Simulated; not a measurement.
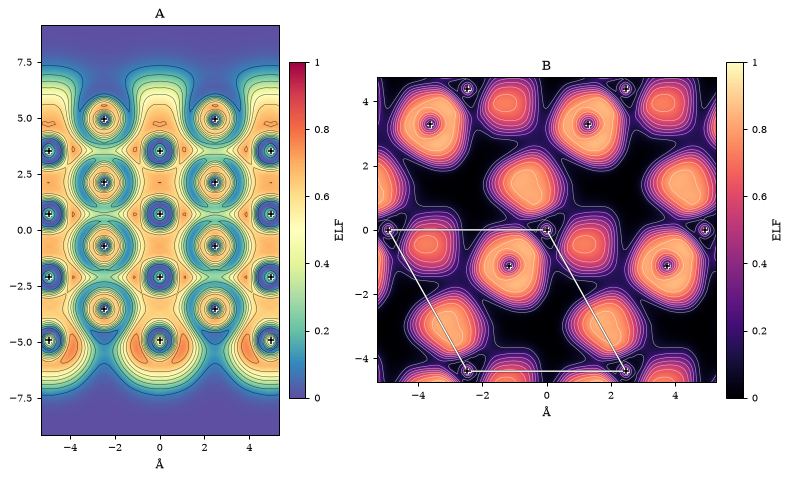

The electron localisation function of 2 systems, each on a plane through atoms (crosses mark nuclei in the plane).

Level of theory: DFT LDA, scalar-relativistic, plane waves, PAW.

System 1: TiAl (slab), the (11̄0) plane of the calculation cell, a cut from vacuum to vacuum. Not relaxed (largest force component 1.1 eV/Å); computed without spin polarisation.

```yaml
crystal:
  lattice:
    - [2.82209, 0.00000, 0.00000]
    - [0.00000, 4.07677, 0.00000]
    - [0.00000, 0.00000, 24.87732]
  atoms:
    - { symbol: Al, position: [0.50000, 0.50000, 0.30148] }
    - { symbol: Ti, position: [0.00000, 0.00000, 0.35820] }
    - { symbol: Al, position: [0.50000, 0.50000, 0.41492] }
    - { symbol: Ti, position: [0.00000, 0.00000, 0.47164] }
    - { symbol: Al, position: [0.50000, 0.50000, 0.52836] }
    - { symbol: Ti, position: [0.00000, 0.00000, 0.58508] }
    - { symbol: Al, position: [0.50000, 0.50000, 0.64180] }
    - { symbol: Ti, position: [0.00000, 0.00000, 0.69852] }
```

System 2: SiO₂, the (101̄) plane of the conventional cell. Space group P1.

```
Si O
1.0
     0.00000   -4.92500    0.00000
     4.92500    0.00000    0.00000
    -2.46250    2.46250    3.64367
Si O
2 4
Direct
  0.00016 0.99679 0.00000
  0.74708 0.25136 0.50000
  0.75518 0.62552 0.73217
  0.90232 0.22974 0.27655
  0.97157 0.14335 0.76783
  0.37577 0.00464 0.22345
```

Question: Match each panel to its system.

Answer: Panel A is system 1, TiAl: the plane holds Al and Ti. Ti–Ti (2.82 Å): the ELF is about 0.35 at the midpoint. Panel B is system 2, SiO₂: the plane holds Si and O. Si–O (1.62 Å): the ELF peaks at about 0.85 between the atoms: a polar covalent bond.

Time and hardware: of two timed runs behind this (LDA single point; inputs of 6 to 8 atoms), the shorter needed 58 s of wall time and the longer 82 s, on 1 to 2 threads of Intel Xeon at 2.5 GHz (Skylake/Cascade Lake). Launch command of the longer: `dft run input.yaml --threads 1 --pin off --max-ram 2560MiB --backend cpu --events-out ev --progress --plain --runs-dir out`. The hosts were shared, so the times are rough. The program was a development build.
